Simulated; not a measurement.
System: a slab cut from AlAs (slab content Al₄As₄), space group F-43m (No. 216).

The given structure:
```yaml
crystal:
  lattice:
    - [0.00000, 2.83730, 2.83730]
    - [2.83730, 0.00000, 2.83730]
    - [2.83730, 2.83730, 0.00000]
  atoms:
    - { symbol: Al, position: [0.00000, 0.00000, 0.00000] }
    - { symbol: As, position: [0.75000, 0.75000, 0.75000] }
```

One of the inputs:
```
crystal:
  lattice:
    - [4.0125456549, 0.0, 0.0]
    - [0.0, 4.0125456549, 0.0]
    - [0.0, 0.0, 24.9305438485]
  atoms:
    - { symbol: As, position: [0.0, 0.5, 0.3008357959] }
    - { symbol: Al, position: [0.5, 0.5, 0.3577398542] }
    - { symbol: As, position: [0.5, 0.0, 0.4146439125] }
    - { symbol: Al, position: [0.0, 0.0, 0.4715479708] }
    - { symbol: As, position: [0.0, 0.5, 0.5284520292] }
    - { symbol: Al, position: [0.5, 0.5, 0.5853560875] }
    - { symbol: As, position: [0.5, 0.0, 0.6422601458] }
    - { symbol: Al, position: [0.0, 0.0, 0.6991642041] }
basis:
  ecutwfc: 420
kpoints:
  mp_grid: { grid: [7, 7, 1] }
hamiltonian:
  xc: pbesol
scf:
  occupations: { method: gaussian, width: 0.05 }
output:
  forces: true
  eigenvalues: true
  write_density: true
  write_potential: true
  elf: true
  volumetric_format: npy
relax:
  adjacent_minimum: "off"
  f_tol: 0.02
  max_steps: 60
efield:
  axis: 3
  dipole_correction: true
  ramp_width: 0.04
```

Command:
```bash
dft run input.yaml --threads 1 --pin off --max-ram 2560MiB --backend cpu --events-out ev --progress --plain --runs-dir out
```

Method: spacing and rumpling of the atomic planes of a slab cut from the relaxed bulk cell along the Miller plane (conventional indices), bottom to top, after all atoms relax, plane waves with PAW datasets, Γ-centred k mesh. Level: PBEsol, no spin polarisation.

```
                               setting             value
space group in which the indices count               216
                        Miller index h                 1
                        Miller index k                 0
                        Miller index l                 0
                             top plane                Al
                          bottom plane                As
                                planes                 8
                          surface cell            (1, 1)
                 slab thickness as cut            9.93 Å
                                vacuum              15 Å
                          surface area           16.1 Å²
                             surface a           4.013 Å
                             surface b           4.013 Å
                         surface angle              90 °
                            slab atoms                 8
                           wave cutoff            420 eV
                                k mesh             7×7×1
                           occupations          Gaussian
                        smearing width           0.05 eV
                              boundary  dipole corrected
```

What does the calculation give for the spacing change of each pair of planes? The cases: 1–2; 2–3; 3–4; 4–5; 5–6; 6–7; 7–8.

The least value, −0.040 Å, is that of 3–4, and the largest, 0.045 Å, that of 2–3. In rising order: 3–4 (−0.040), 1–2 (−0.030), 5–6 (−0.028), 4–5 (0.037), 6–7 (0.037), 7–8 (0.037), 2–3 (0.045), in Å. The spacing to next, in Å, is 1.389 for 1–2, 1.464 for 2–3, 1.378 for 3–4, 1.455 for 4–5, 1.391 for 5–6, 1.456 for 6–7 and 1.455 for 7–8. The content of the two planes is As and Al for 1–2, Al and As for 2–3, As and Al for 3–4, Al and As for 4–5, As and Al for 5–6, Al and As for 6–7 and As and Al for 7–8.

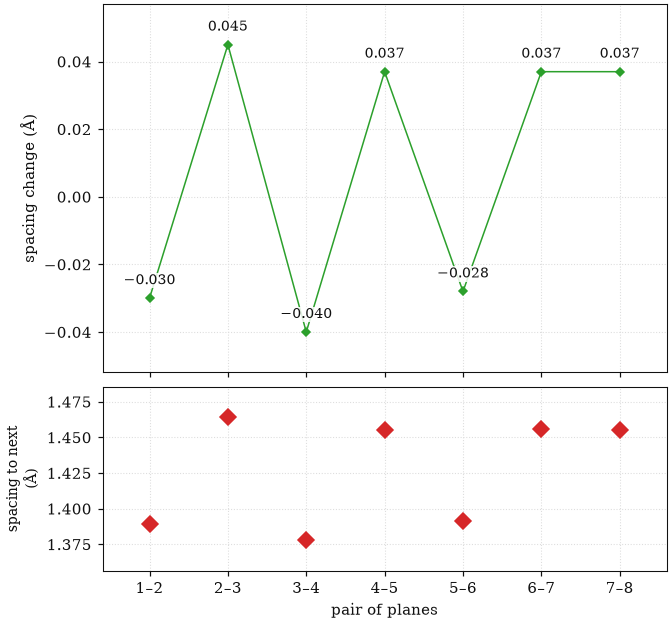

Keep in mind: polar or open-shell cut of an insulator, not reconstructed; xc potential rough in thin density.

Wall times: PBEsol cell relaxation (2 atoms), 11 s; PBEsol single point (2 runs, 2 to 8 atoms), 6.4 to 94 s each; PBEsol relaxation (8 atoms), 4.5 min. They ran on one thread of various Arm Neoverse and Intel Xeon processors. Each time covers all that its run computed. The hosts were shared, so the times are rough. The program was a development build.
